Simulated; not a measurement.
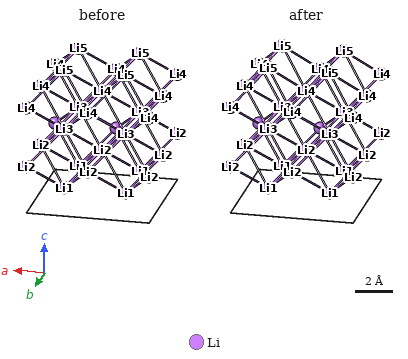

The structure of a slab of composition Li (cut from the Im-3m phase) before (left) and after (right) a constrained relaxation, at one scale.

Style: ball-and-stick. Shown: the 2 × 2 repeat of the cell, outlined in the plane, without the vacuum, from a free direction.

Case: clean slab, lower half held. The slab is the (1 0 0) face of Li. 2 atoms are held fixed.

The calculation used DFT r2SCAN, scalar-relativistic, plane waves, PAW.

Input
```yaml
crystal:
  lattice:
    - [3.4770929275, 0.0, 0.0]
    - [0.0, 3.4770929275, 0.0]
    - [0.0, 0.0, 23.9541858549]
  atoms:
    - { symbol: Li, position: [0.5, 0.5, 0.3548440365] }
    - { symbol: Li, position: [0.0, 0.0, 0.4274220183] }
    - { symbol: Li, position: [0.5, 0.5, 0.5] }
    - { symbol: Li, position: [0.0, 0.0, 0.5725779817] }
    - { symbol: Li, position: [0.5, 0.5, 0.6451559635] }
basis:
  ecutwfc: 500
kpoints:
  mp_grid: { grid: [8, 8, 1] }
hamiltonian:
  xc: r2scan
scf:
  occupations: { method: gaussian, width: 0.1 }
output:
  forces: true
  eigenvalues: true
  write_density: true
  write_potential: true
  elf: true
  volumetric_format: npy
relax:
  adjacent_minimum: "off"
  f_tol: 0.03
  max_steps: 70
  constraints: [{ sites: [0, 1] }]
efield:
  axis: 3
  dipole_correction: true
```

Run as
```bash
dft run input.yaml --threads 1 --pin off --max-ram 3072MiB --backend cpu --events-out ev --progress --plain --runs-dir out
```

Question: What changed between the two?

Answer: Li5 moves most: 0.15 Å along the normal (+c). The cell doesn't change. Near-neighbour distances that change, for instance: Li4–Li5 3.011 → 3.083 Å. Bond angles that change, for instance: Li4–Li5–Li4 109.5° → 105.8°. The energy falls by 5.7 meV per cell of the calculation in 2 geometry steps. The largest force component left free by the constraints goes from 0.09 to 0.0019 eV/Å. The run took of the order of 100 core-seconds on a shared host.
